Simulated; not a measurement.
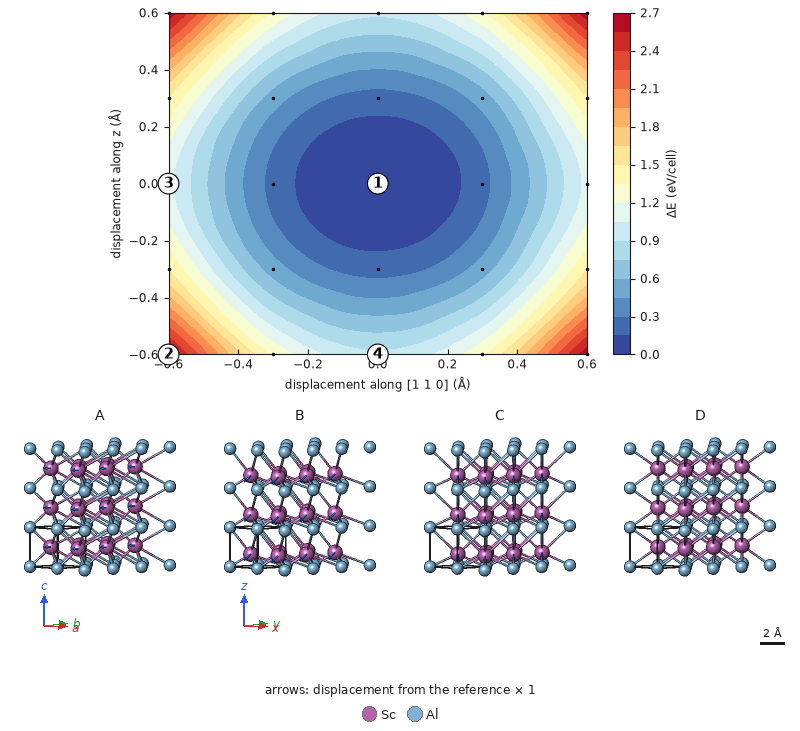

A scan of crystalline ScAl (Pm-3m): the Sc atom (one in each cell of 2 atoms) is moved over the plane of the Cartesian directions [1 1 0] and z, all else fixed. The map is interpolated between the computed points (dots). The frames are shuffled; each belongs to one numbered point. Style: ball-and-stick. Shown: the cell of the calculation, repeated 2 × 3 × 3 with one cell outlined, nearly along the normal of the scanned plane. Blue arrows: displacements from the reference.

These are results of an electronic-structure code, DFT r2SCAN, scalar-relativistic, plane waves, PAW, not measurements. (plane-wave cutoff 500 eV; k-point mesh 18 × 18 × 18; occupations gaussian; smearing width 0.15 eV; no spin polarisation). Energies (free energies at the smearing named) are counted from the relaxed crystal.

**Which frame belongs to which numbered point?**

Point 1 is frame D, at (0.00, 0.00) and 0.00 eV/cell; 2 is frame B, at (−0.60, −0.60) and 2.65 eV/cell; 3 is frame A, at (−0.60, 0.00) and 1.09 eV/cell; 4 is frame C, at (0.00, −0.60) and 0.93 eV/cell. In pairs of (displacement along [1 1 0] (Å); displacement along z (Å)): the lowest computed point lies at (0.00, 0.00) (0.00 eV/cell), the highest at (−0.60, −0.60), (0.60, 0.60), (0.60, −0.60), (−0.60, 0.60) (2.65 eV/cell).  Over the ranges scanned the energy rises by about as much along both axes.

Time and hardware: 9 of the runs behind this (r2SCAN single point; inputs of 2 atoms) needed 3.8 to 51 s of wall time each (median 24 s), on 1 to 2 threads of AMD EPYC 9R45 (Zen 5) or virtual AMD Turin (Zen 5). Launch command of the longest: `dft run input.yaml --threads 2 --pin off --max-ram 5120MiB --backend cpu --events-out ev --progress --plain --runs-dir out`. The hosts were shared with other jobs. The program was a development build.
